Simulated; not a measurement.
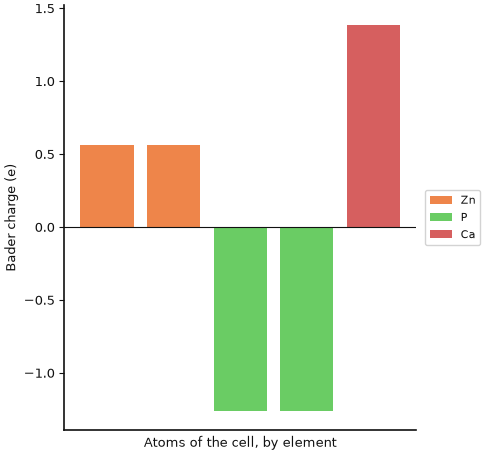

Bader charges of the atoms (positive: electrons lost).

System: CaZn₂P₂, space group P-3m1 (No. 164), 5 atoms in the cell.

```yaml
crystal:
  lattice:
    - [2.00051, 3.46499, 0.00000]
    - [-2.00051, 3.46499, 0.00000]
    - [0.00000, 0.00000, 6.77341]
  atoms:
    - { symbol: Zn, position: [0.33330, 0.33340, 0.63180] }
    - { symbol: Zn, position: [0.66670, 0.66660, 0.36820] }
    - { symbol: P, position: [0.33330, 0.33340, 0.26060] }
    - { symbol: P, position: [0.66670, 0.66660, 0.73940] }
    - { symbol: Ca, position: [0.00000, 0.00000, 0.00000] }
```

Computed with an electronic-structure code: DFT with PBE, PAW plane waves, no spin polarisation, 7×7×4 k mesh, 420 eV cutoff.

**Which way does charge flow, and how much?**

The Bader charges are Ca +1.39 e, Zn +0.57 e and P −1.26 e. Summed over the cell, Ca gives up most (1.4 e) and P takes most (2.5 e).

The run behind this (5 atoms in its input) took 41 s of wall time on one thread (processor not recorded). The program was a development build.
